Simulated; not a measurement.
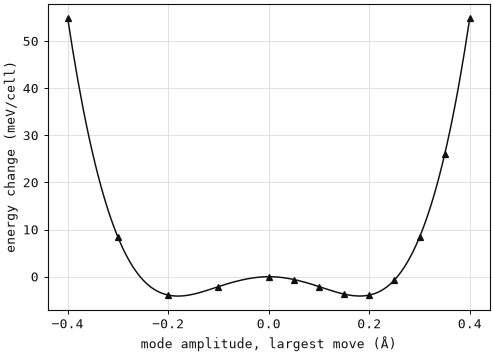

The picture above shows the energy change against mode amplitude.

How it was computed, with an electronic-structure code: a normal mode of the cell frozen into a crystal at growing amplitude, by plane-wave density functional theory with PAW datasets, free energies less that of the undisturbed cell, pressure positive in compression; scalar-relativistic. Level: r2SCAN, no spin polarisation.

For which of these solids was it computed?
A. Zr₃Si₂, P4/mbm (No. 127), 18.7 Å³/atom
B. Ga₂O₃, R-3c (No. 167), 9.6 Å³/atom
C. Ag, Im-3m (No. 229), 17.5 Å³/atom

C, Ag: energy change from −3.9 meV/cell to 55.0 meV/cell. The others give: Zr₃Si₂, energy change from 0.0 meV/cell to 2420.3 meV/cell; Ga₂O₃, energy change from 0.0 meV/cell to 523.4 meV/cell.

Run times: 25 of the runs behind this (r2SCAN single point; inputs of 2 to 10 atoms) needed 8 to 67 s of wall time each (median 30 s), on 2 threads of virtual AMD Turin (Zen 5). The hosts were shared, and the program was a development build.
